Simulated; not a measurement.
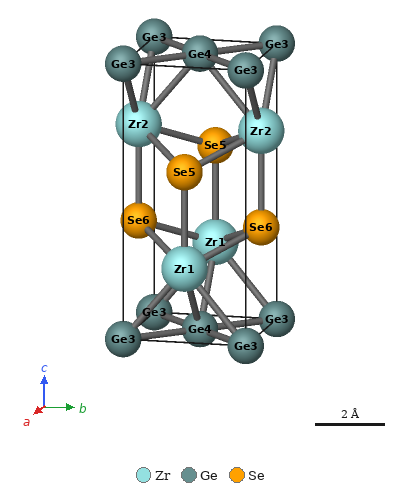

**Figure 1.** The structure as given in the input (ball-and-stick view of the cell of the calculation, seen slightly off an axis; atoms are numbered from 1 in the order of the input). An atom can appear more than once, as a periodic image. Near neighbours in the periodic cell (some may lie outside the picture): Zr has 4 Ge at 2.88 Å and 5 Se at 2.77 to 2.88 Å; Ge has 4 Ge at 2.61 Å and 4 Zr at 2.88 Å; Se has 5 Zr at 2.77 to 2.88 Å.

# Single-point calculation, with input and output: ZrGeSe

- system: ZrGeSe (6 atoms in the cell)
- method: DFT PBEsol, scalar-relativistic, plane waves, PAW, no spin polarisation

The structure derives from an entry of the Crystallography Open Database. Figures and captions count atoms from 1; the log counts them from 0 in places.

### Log
```
Engine: dft, aarch64-unknown-linux-gnu
Pseudopotentials: kind: paw
Pseudopotential: Zr, paw, valence charge 12, recommended cutoff 420 eV (normal), Zr.paw
Pseudopotential: Ge, paw, valence charge 14, recommended cutoff 420 eV (normal), Ge.paw
Pseudopotential: Se, paw, valence charge 16, recommended cutoff 420 eV (normal), Se.paw
Functional definition: PBEsol
  exchange = pbesol_x
  correlation = pbesol_c
Crystal: 6 atoms, lattice volume = 112.197 Å³
Basis set: ecut = 420 eV, 2211 PW (Γ), exchange–correlation on 50×50×120 points (8 copies of the dense FFT grid, shifted against one another)
Bands: 51, of which v1, the nominal top of the filled ones, is band 42 counted from 1 (41 counted from 0)
Symmetry: 16 space group operations
Space group: P4/nmm (ITA 129), of the structure as read, at distance tolerance 4.8e-5 Å
k-points: 20 of 72
Non-local potential: Zr, projectors of the file, l = 0: 3, l = 1: 2, l = 2: 2, l = 3: 2
Non-local potential: Ge, projectors of the file, l = 0: 2, l = 1: 2, l = 2: 3, l = 3: 1
Non-local potential: Se, projectors of the file, l = 0: 2, l = 1: 2, l = 2: 3, l = 3: 1
PAW form: soft (Blöchl's): semilocal exchange-correlation on the pseudo side does not see the compensation charge
PAW frozen core: Zr, regenerated for the run's functional, and the local potential with it (the file was generated under x = pbe(κ = 0.804, μ = 0.2195149727645171), c = pbe(β = 0.06672455060314922))
PAW frozen core: Ge, regenerated for the run's functional, and the local potential with it (the file was generated under x = pbe(κ = 0.804, μ = 0.2195149727645171), c = pbe(β = 0.06672455060314922))
PAW frozen core: Se, regenerated for the run's functional, and the local potential with it (the file was generated under x = pbe(κ = 0.804, μ = 0.2195149727645171), c = pbe(β = 0.06672455060314922))
PAW one-centre angular grid: Zr, 590 points (default); XC on 64 Gauss nodes
PAW one-centre angular grid: Ge, 590 points (default); XC on 64 Gauss nodes
PAW one-centre angular grid: Se, 590 points (default); XC on 64 Gauss nodes
Initial density: superposition of atomic densities (neutral atoms: chi_scale 0, normalization atom), corrected by the library's trained network
Initial wavefunctions: pseudopotential atomic-orbital guess
Functional: x = pbesol(κ = 0.804, μ = 0.12345679012345678), c = pbesol(β = 0.046)
SCF iter   1: F=—  HF=-27619.503120 eV  |F-HF|=—  |Δ(HF+E_count)|=         —  Δρ=4.65e-3  dr2=3.24e-2  ethr=1.77e-3  ⟨swp⟩=6.2  Hψ=3818  notcnv=0
preconditioner: auto → Kerker (q_TF=auto, 2.600 Å⁻¹)  [metal: Δε(μ)=0.033 eV  Ē_g=8.019 eV  σ=0.100 eV  W_gap=0.18  n_scr=38 (ndim 8)  ℏωp=18.6 eV  f_vac=0.000  D(μ)=1.73/eV (n_scr^D=4)]
SCF iter   2: F=—  HF=-27619.499463 eV  |F-HF|=—  |Δ(HF+E_count)|=   3.66e-3  Δρ=2.44e-3  dr2=7.89e-3  ethr=3.86e-5  ⟨swp⟩=2.1  Hψ=1993  notcnv=0
SCF iter   3: F=—  HF=-27619.499845 eV  |F-HF|=—  |Δ(HF+E_count)|=   3.81e-4  Δρ=9.41e-4  dr2=1.96e-3  ethr=9.40e-6  ⟨swp⟩=1.9  Hψ=1065  notcnv=0
SCF iter   4: F=—  HF=-27619.499779 eV  |F-HF|=—  |Δ(HF+E_count)|=   6.60e-5  Δρ=2.40e-4  dr2=3.58e-4  ethr=2.33e-6  ⟨swp⟩=2.4  Hψ=1339  notcnv=0
SCF iter   5: F=—  HF=-27619.499722 eV  |F-HF|=—  |Δ(HF+E_count)|=   5.68e-5  Δρ=1.39e-4  dr2=1.08e-4  ethr=4.26e-7  ⟨swp⟩=2.0  Hψ=1393  notcnv=0
SCF iter   6: F=—  HF=-27619.499707 eV  |F-HF|=—  |Δ(HF+E_count)|=   1.50e-5  Δρ=6.89e-5  dr2=1.12e-5  ethr=1.29e-7  ⟨swp⟩=2.0  Hψ=1147  notcnv=0
SCF iter   7: F=—  HF=-27619.499710 eV  |F-HF|=—  |Δ(HF+E_count)|=   2.91e-6  Δρ=1.79e-5  dr2=3.46e-7  ethr=1.33e-8  ⟨swp⟩=2.0  Hψ=1764  notcnv=0
SCF iter   8: F=-27619.499710 eV  HF=-27619.499710 eV  |F-HF|=2.92e-8  |Δ(HF+E_count)|=   2.78e-9  Δρ=3.85e-6  dr2=2.00e-8  ethr=1.19e-10  ⟨swp⟩=8.0  Hψ=4381  notcnv=0
SCF 1 converged in 8 iterations: F = -27619.499710 eV  dr2 = 2.00e-8
  greatest PAW one-centre occupation: 1.000 electrons in one spin orbital (limit 2), on the Se atom at site 5 (counted from 0), in its partial waves of l = 2
```

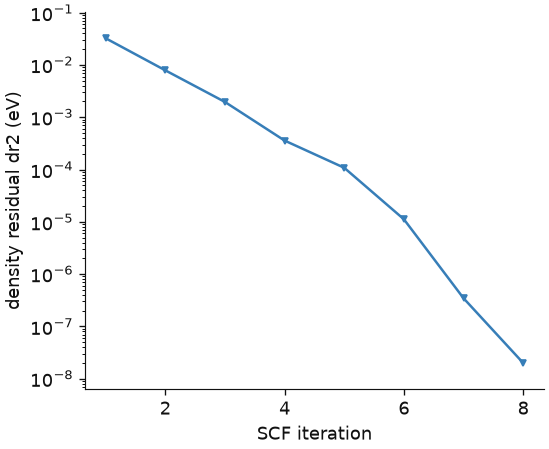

**Figure 2.** Convergence of the self-consistent field: density residual dr2 against the SCF iteration. The residual falls at every step.

```
SCF converged after 8 iterations
Free energy (F): -27619.499710 eV
Harris-Foulkes:  -27619.499710 eV  (|F-HF|=2.92e-8)
Internal energy: -27619.490406 eV  (E = F + TS)
E sigma→0 (E₀):  -27619.495058 eV
Entropy (-TS):   -0.009304 eV (-1.551 meV/atom)
Fermi energy:    14.221474 eV
--- Per-component energies (eV) ---
  E_band       = -954.094067
  E_kinetic    = 1134.229850
  E_local      = -9567.328245  (includes V_loc(G=0)·N_el)
  E_nonlocal   = -183.470227
  E_hartree    = 4365.153799
  E_xc         = -683.833267
  E_vxc        = -714.810909  (∫ρ·V_xc dr)
  E_paw        = -13493.552161  (= ΣΔE_a)
  E_vpaw       = -353.026721  (= ΣTr[D̂ρ^β])
  E_aug_tail   = -0.000595  (compensation charges beyond the density's cutoff)
  E_ewald      = -9194.873775
  E_core_change = 4.184214  (= ΣΔE_core)
  E_smearing   = -0.009304  (= −TS)
  E_closure    = -0.000000  (closes the sum)
  Σ components = -27619.499710   (vs F -27619.499710, Δ=0.00e0)
--- Forces (eV/Å), atoms counted from 1 ---
  atom   1  Zr     0.00000000     0.00000000    -0.50254521
  atom   2  Zr    -0.00000000     0.00000000     0.50254521
  atom   3  Ge     0.00000000     0.00000000    -0.00000000
  atom   4  Ge    -0.00000000     0.00000000     0.00000000
  atom   5  Se     0.00000000     0.00000000     0.04842839
  atom   6  Se    -0.00000000     0.00000000    -0.04842839
  max |Σ_I F_I| component: 6.46e-27 eV/Å
--- Stress (GPa, compression-positive) ---
       -0.150327      -0.000000       0.000000
       -0.000000      -0.150327      -0.000000
        0.000000      -0.000000      -0.861020
  P = ⅓ Tr σ = -0.3872 GPa (-3.872 kbar)
--- Band table (eV; the first three rows and the last of 20) ---
  k-point 0: bands = ["-35.3157", "-35.3156", "-34.2054", "-34.2028", "-34.1970", "-34.1956", "-34.1829", "-34.1829", "-34.1801", "-34.1801", "-34.1769", "-34.1765", "-13.4337", "-13.3888", "-13.3545", "-13.3545", "-13.3527", "-13.3527", "-10.5072", "-10.3922", "-10.2739", "-10.2465", "-10.2465", "-10.1737", "-10.1504", "-10.1504", "-10.1049", "-10.0692", "-0.9503", "0.6355", "2.1012", "8.6042", "9.1078", "10.2874", "10.3613", "10.3613", "11.6482", "11.6482", "12.0153", "12.5187", "12.5187", "13.3763", "13.8132", "14.5082", "15.2873", "15.4451", "15.4836", "15.4836", "17.0766", "17.9931", "17.9931"]
  k-point 1: bands = ["-35.3159", "-35.3154", "-34.2054", "-34.2028", "-34.1970", "-34.1956", "-34.1829", "-34.1829", "-34.1801", "-34.1801", "-34.1769", "-34.1764", "-13.4240", "-13.3987", "-13.3568", "-13.3568", "-13.3504", "-13.3504", "-10.5072", "-10.3924", "-10.2738", "-10.2465", "-10.2465", "-10.1737", "-10.1504", "-10.1504", "-10.1049", "-10.0692", "-0.8864", "0.4899", "2.1838", "7.9794", "10.3450", "10.3993", "10.3993", "11.0825", "11.3470", "11.5285", "11.5285", "11.7625", "12.5727", "12.5727", "14.2610", "15.0376", "15.3149", "15.4153", "15.7962", "15.7962", "16.6094", "17.4873", "17.4873"]
  k-point 2: bands = ["-35.3135", "-35.3134", "-34.2054", "-34.2031", "-34.1968", "-34.1955", "-34.1827", "-34.1826", "-34.1802", "-34.1801", "-34.1769", "-34.1766", "-13.4285", "-13.3987", "-13.3944", "-13.3867", "-13.3493", "-13.3478", "-10.4801", "-10.3755", "-10.2605", "-10.2404", "-10.2401", "-10.1860", "-10.1572", "-10.1569", "-10.1141", "-10.1011", "-0.7311", "0.7186", "2.3564", "8.4223", "8.6295", "8.8322", "10.3615", "10.5698", "10.9834", "11.8277", "11.9202", "12.4440", "12.8166", "13.3816", "14.6048", "14.9225", "14.9625", "15.2379", "15.5908", "16.5870", "17.1007", "17.6073", "18.0804"]
  k-point 19: bands = ["-35.3008", "-35.3008", "-34.2008", "-34.2008", "-34.1948", "-34.1948", "-34.1835", "-34.1835", "-34.1800", "-34.1800", "-34.1768", "-34.1768", "-13.4901", "-13.4901", "-13.4886", "-13.4886", "-13.3725", "-13.3725", "-10.3786", "-10.3786", "-10.2634", "-10.2634", "-10.2563", "-10.2563", "-10.1418", "-10.1418", "-10.1024", "-10.1024", "0.5542", "0.5542", "6.1432", "6.1432", "7.9466", "7.9466", "8.1773", "8.1773", "10.6485", "10.6485", "10.7275", "10.7275", "12.0026", "12.0026", "15.5979", "15.5979", "16.9329", "16.9329", "16.9356", "16.9356", "17.5164", "17.5164", "18.7838"]
```

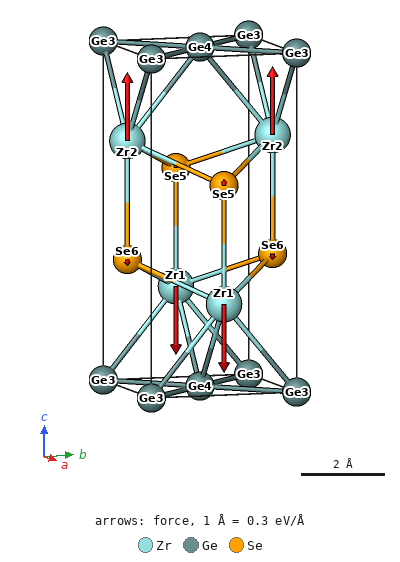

**Figure 3.** Forces on the atoms as red arrows (ball-and-stick view of the cell of the calculation, seen slightly off an axis; atoms are numbered from 1 in the order of the input). The largest act on Zr1, Zr2 (0.50 eV/Å). The geometry is not a stationary point of this energy.

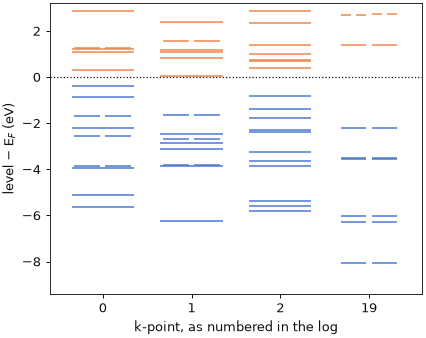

**Figure 4.** Kohn–Sham levels near the Fermi level (dotted) at the few k-points that the log prints; levels within 0.02 eV of each other stand side by side. The system is metallic on the full mesh.

This output came from the following input.

### The input
```yaml
crystal:
  lattice:
    - [3.69, 0.0, 0.0]
    - [0.0, 3.69, 0.0]
    - [0.0, 0.0, 8.24]
  atoms:
    - { symbol: Zr, position: [0.0, 0.5, 0.268] }
    - { symbol: Zr, position: [0.5, 0.0, 0.732] }
    - { symbol: Ge, position: [0.0, 0.0, 0.0] }
    - { symbol: Ge, position: [0.5, 0.5, 0.0] }
    - { symbol: Se, position: [0.0, 0.5, 0.618] }
    - { symbol: Se, position: [0.5, 0.0, 0.382] }
basis:
  ecutwfc: 420
kpoints:
  mp_grid: { grid: [6, 6, 2] }
hamiltonian:
  xc: pbesol
scf:
  occupations: { method: gaussian, width: 0.1 }
output:
  forces: true
  stress: true
  eigenvalues: true
```

Launched with:
```bash
dft run input.yaml --threads 2 --pin off --max-ram 5120MiB --backend cpu --events-out ev --progress --plain --runs-dir out
```

### Key numbers

```csv
quantity,value
outcome,converged
space group (tolerance 0.01 Å),P4/nmm (129)
electrons treated,84
free energy,−27619.4997 eV
Fermi energy,14.221 eV
gap on the k-point mesh,none (metallic)
pressure,−0.39 GPa
largest force (length of the vector),0.503 eV/Å
hardware,"2 threads of Arm Neoverse V2, 24 GiB of memory available, shared host"
wall time,4.3 s (CPU time 8.2 s)
peak memory,0.45 GiB
```
